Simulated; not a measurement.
## What a change does: single-point calculation on AlCo

System: AlCo (Pm-3m, 2 atoms in the cell).
Method of run A: DFT, PBEsol, plane waves, PAW, Ueff = 5 eV on Co d, no spin polarisation.

The structure derives from a Materials Project entry. Text and figures count atoms from 1; the logs count them from 0 in places.

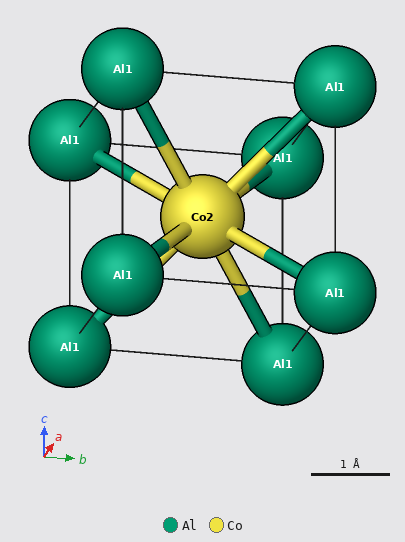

**Figure 1.** The structure as given in the input (ball-and-stick view of the cell of the calculation, set on other vectors, seen at an oblique angle; atoms are numbered from 1 in the order of the input). An atom can appear more than once, as a periodic image. Near neighbours in the periodic cell (some may lie outside the picture): Al has 8 Co at 2.44 Å; Co has 8 Al at 2.44 Å.

Input file, run A:
```yaml
crystal:
  lattice:
    - [3.9917387472, 0.0, 0.0]
    - [-1.9958693736, 3.4569471603, 0.0]
    - [1.9958693736, 1.1523157201, 1.6296205195]
  atoms:
    - { symbol: Al, position: [0.0, 0.0, 0.0] }
    - { symbol: Co, position: [0.0, 0.5, 0.5] }
basis:
  ecutwfc: 420
  ecutrho_ratio: 6
kpoints:
  mp_grid: { grid: [9, 9, 21] }
hamiltonian:
  xc: pbesol
  hubbard: { sites: [{ species: Co, l: d, u_eff: 5.0 }], double_counting: fll }
scf:
  occupations: { method: gaussian, width: 0.1 }
output:
  forces: true
  eigenvalues: true
  stress: true
```

Command:
```bash
dft run input.yaml --threads 2 --pin off --max-ram 5120MiB --backend cpu --events-out ev --progress --plain --runs-dir out
```

Hardware: 2 threads of Arm Neoverse V2, 24 GiB of memory available, shared host.

Output, shortened to warnings, some set-up lines, iterations and results (run A):
```
Warning: crystal.symmetry: narrowed to the stabiliser of the k-point mesh — unitary ops 48 → 4; excluded 44 operations that carry a point of the 9×9×21 mesh (shift [0, 0, 0]) off the mesh (the run samples exactly the mesh kpoints.mp_grid names, as under crystal.symmetry.detect: false, and its converged state has the mesh's symmetry, not the crystal's; ε∞, the Born charges and the force constants …
Basis set: ecut = 420 eV, 461 PW (Γ), FFT grids on a1+a2−a3, −a1+a3, a3, exchange–correlation on 48×48×48 points (8 copies of the dense FFT grid, shifted against one another)
Symmetry: 4 space group operations
k-points: 475 of 1701
Initial density: superposition of atomic densities (chi_scale 0.1, normalization cell, long waves kept (reshape's long-wave potential 0.00 eV rms))
[...]
SCF iter   1: F=—  HF=-5615.253338 eV  |F-HF|=—  |Δ(HF+E_count)|=         —  Δρ=1.15e-1  dr2=2.92e0  ethr=3.10e-3  ⟨swp⟩=4.0  Hψ=30618  notcnv=0
SCF iter   2: F=—  HF=-5615.485607 eV  |F-HF|=—  |Δ(HF+E_count)|=   2.32e-1  Δρ=1.14e-1  dr2=1.28e0  ethr=3.10e-3  ⟨swp⟩=2.6  Hψ=17456  notcnv=0  defer=25
SCF iter   3: F=—  HF=-5615.253125 eV  |F-HF|=—  |Δ(HF+E_count)|=   2.32e-1  Δρ=4.15e-2  dr2=4.02e-1  ethr=3.10e-3  ⟨swp⟩=2.9  Hψ=16116  notcnv=0  defer=16
SCF iter   4: F=—  HF=-5615.236628 eV  |F-HF|=—  |Δ(HF+E_count)|=   1.65e-2  Δρ=1.26e-2  dr2=1.43e-2  ethr=2.01e-3  ⟨swp⟩=2.1  Hψ=9716  notcnv=0  defer=12
SCF iter   5: F=—  HF=-5615.244498 eV  |F-HF|=—  |Δ(HF+E_count)|=   7.87e-3  Δρ=1.01e-2  dr2=1.01e-2  ethr=7.14e-5  ⟨swp⟩=1.0  Hψ=9263  notcnv=0  defer=12
SCF iter   6: F=—  HF=-5615.244372 eV  |F-HF|=—  |Δ(HF+E_count)|=   1.26e-4  Δρ=7.99e-4  dr2=1.37e-4  ethr=5.04e-5  ⟨swp⟩=2.2  Hψ=10015  notcnv=0  defer=12
SCF iter   7: F=—  HF=-5615.244398 eV  |F-HF|=—  |Δ(HF+E_count)|=   2.63e-5  Δρ=1.66e-4  dr2=4.53e-6  ethr=6.83e-7  ⟨swp⟩=2.3  Hψ=8682  notcnv=0  defer=12
SCF iter   8: F=—  HF=-5615.244402 eV  |F-HF|=—  |Δ(HF+E_count)|=   4.11e-6  Δρ=2.79e-5  dr2=5.23e-8  ethr=5.00e-10  ⟨swp⟩=3.7  Hψ=30296  notcnv=0
SCF iter   9: F=-5615.244403 eV  HF=-5615.244403 eV  |F-HF|=1.05e-9  |Δ(HF+E_count)|=   5.03e-8  Δρ=4.74e-6  dr2=2.01e-9  ethr=2.62e-10  ⟨swp⟩=2.0  Hψ=22355  notcnv=0
SCF 1 converged in 9 iterations: F = -5615.244403 eV  dr2 = 2.01e-9
SCF converged after 9 iterations
Free energy (F): -5615.244403 eV
Harris-Foulkes:  -5615.244403 eV  (|F-HF|=1.05e-9)
Internal energy: -5615.241633 eV  (E = F + TS)
E sigma→0 (E₀):  -5615.243018 eV
Entropy (-TS):   -0.002769 eV (-1.385 meV/atom)
Fermi energy:    14.623472 eV
--- Per-component energies (eV) ---
  E_band       = -277.052401
  E_kinetic    = 485.981178
  E_local      = -3655.994668  (includes V_loc(G=0)·N_el)
  E_nonlocal   = 473.884872
  E_hartree    = 1586.051615
  E_xc         = -199.318531
  E_vxc        = -236.516792  (∫ρ·V_xc dr)
  E_hubbard    = 3.412029  (on-site DFT+U / exact-exchange correction)
  E_vhub       = -13.754045  (the Hubbard potential's part of the band-sum identity)
  E_paw        = -1944.087300  (= ΣΔE_a)
  E_vpaw       = -502.759254  (= ΣTr[D̂ρ^β])
  E_aug_tail   = 0.000017  (compensation charges beyond the density's cutoff)
  E_ewald      = -2365.378404
  E_core_change = 0.207558  (= ΣΔE_core)
  E_smearing   = -0.002769  (= −TS)
  E_closure    = 0.000000  (closes the sum)
  Σ components = -5615.244403   (vs F -5615.244403, Δ=0.00e0)
--- Forces (eV/Å), atoms counted from 1 ---
  atom   1  Al     0.00000000     0.00000000     0.00000000
  atom   2  Co     0.00000000     0.00000000     0.00000000
  max |Σ_I F_I| component: 1.26e-29 eV/Å
--- Stress (GPa, compression-positive) ---
       -3.575891      -0.041096       0.038100
       -0.041096      -3.528438       0.021997
        0.038100       0.021997      -3.361753
  P = ⅓ Tr σ = -3.4887 GPa (-34.887 kbar)
Occupation matrices written to [file]
```

The input of run B differs as follows (lines with − go, lines with + come):
```diff
-  ecutrho_ratio: 6
-  hubbard: { sites: [{ species: Co, l: d, u_eff: 5.0 }], double_counting: fll }
```

What does this change do to the results?

The total energies belong to different models, so their difference says nothing on which is more stable or more accurate. The pressure goes from −3.49 to 0.01 GPa. The SCF takes 6 iterations against 9. On the same kind of shared host run B took about 0.4 times as long. The two runs start from different initial densities, which also moves the count.

Output, shortened to warnings, some set-up lines, iterations and results (run B):
```
Warning: crystal.symmetry: narrowed to the stabiliser of the k-point mesh — unitary ops 48 → 4; excluded 44 operations that carry a point of the 9×9×21 mesh (shift [0, 0, 0]) off the mesh (the run samples exactly the mesh kpoints.mp_grid names, as under crystal.symmetry.detect: false, and its converged state has the mesh's symmetry, not the crystal's; ε∞, the Born charges and the force constants …
Basis set: ecut = 420 eV, 461 PW (Γ), FFT grids on a1+a2−a3, −a1+a3, a3, exchange–correlation on 48×40×40 points (8 copies of the dense FFT grid, shifted against one another)
Symmetry: 4 space group operations
k-points: 475 of 1701
Initial density: superposition of atomic densities (neutral atoms: chi_scale 0, normalization atom), corrected by the library's trained network
[...]
SCF iter   1: F=—  HF=-5618.788293 eV  |F-HF|=—  |Δ(HF+E_count)|=         —  Δρ=2.72e-2  dr2=1.02e-1  ethr=1.77e-3  ⟨swp⟩=4.3  Hψ=30722  notcnv=0
SCF iter   2: F=—  HF=-5618.778743 eV  |F-HF|=—  |Δ(HF+E_count)|=   9.55e-3  Δρ=1.20e-2  dr2=2.26e-2  ethr=5.11e-4  ⟨swp⟩=2.0  Hψ=11762  notcnv=0  defer=11
SCF iter   3: F=—  HF=-5618.776300 eV  |F-HF|=—  |Δ(HF+E_count)|=   2.44e-3  Δρ=1.63e-3  dr2=4.39e-4  ethr=1.13e-4  ⟨swp⟩=1.0  Hψ=6660  notcnv=0  defer=11
SCF iter   4: F=—  HF=-5618.776276 eV  |F-HF|=—  |Δ(HF+E_count)|=   2.40e-5  Δρ=2.47e-4  dr2=4.13e-6  ethr=2.20e-6  ⟨swp⟩=2.0  Hψ=7536  notcnv=0  defer=11
SCF iter   5: F=—  HF=-5618.776281 eV  |F-HF|=—  |Δ(HF+E_count)|=   4.94e-6  Δρ=2.50e-5  dr2=5.48e-8  ethr=2.06e-8  ⟨swp⟩=2.3  Hψ=9377  notcnv=0  defer=11
SCF iter   6: F=-5618.776281 eV  HF=-5618.776281 eV  |F-HF|=6.76e-9  |Δ(HF+E_count)|=   1.00e-8  Δρ=8.22e-6  dr2=7.91e-9  ethr=2.74e-10  ⟨swp⟩=2.5  Hψ=23032  notcnv=0
SCF 1 converged in 6 iterations: F = -5618.776281 eV  dr2 = 7.91e-9
SCF converged after 6 iterations
Free energy (F): -5618.776281 eV
Harris-Foulkes:  -5618.776281 eV  (|F-HF|=6.76e-9)
Internal energy: -5618.773053 eV  (E = F + TS)
E sigma→0 (E₀):  -5618.774667 eV
Entropy (-TS):   -0.003228 eV (-1.614 meV/atom)
Fermi energy:    14.870793 eV
--- Per-component energies (eV) ---
  E_band       = -276.270344
  E_kinetic    = 484.959927
  E_local      = -3637.466636  (includes V_loc(G=0)·N_el)
  E_nonlocal   = 468.493115
  E_hartree    = 1570.466222
  E_xc         = -199.698633
  E_vxc        = -236.989868  (∫ρ·V_xc dr)
  E_paw        = -1940.356288  (= ΣΔE_a)
  E_vpaw       = -496.206273  (= ΣTr[D̂ρ^β])
  E_aug_tail   = 0.000085  (compensation charges beyond the density's cutoff)
  E_ewald      = -2365.378404
  E_core_change = 0.207558  (= ΣΔE_core)
  E_smearing   = -0.003228  (= −TS)
  E_closure    = 0.000000  (closes the sum)
  Σ components = -5618.776281   (vs F -5618.776281, Δ=0.00e0)
--- Forces (eV/Å), atoms counted from 1 ---
  atom   1  Al     0.00000000     0.00000000     0.00000000
  atom   2  Co     0.00000000     0.00000000     0.00000000
  max |Σ_I F_I| component: 1.26e-29 eV/Å
--- Stress (GPa, compression-positive) ---
        0.016902       0.039549       0.022404
        0.039549      -0.028765       0.012935
        0.022404       0.012935       0.046455
  P = ⅓ Tr σ = 0.0115 GPa (0.115 kbar)
```

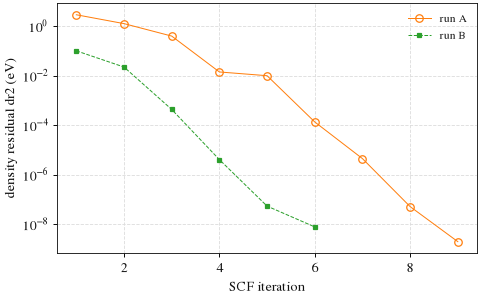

**Figure 2.** Convergence of the two runs: density residual dr2 against the SCF iteration. Run A takes 9 iterations in all, and run B takes 6.

The two runs side by side:

| quantity | run A | run B |
| --- | --- | --- |
| outcome | converged | converged |
| free energy per atom (eV) | −2807.6222 | −2809.3881 |
| energy per atom, smearing taken to zero (eV) | −2807.6215 | −2809.3873 |
| gap on the mesh (eV) | 0.00 | 0.00 |
| pressure (GPa) | −3.49 | 0.01 |
| largest force (eV/Å) | 0.000 | 0.000 |
| SCF iterations | 9 | 6 |
| irreducible k-points | 475 | 475 |
| plane waves at Γ | 461 | 461 |
| wall time (shared host) | 8.2 s | 3.3 s |

For both runs: Warnings: the k-point mesh lowers the symmetry that the run can use. The run has no spin polarisation, so a magnetic state may lie lower.
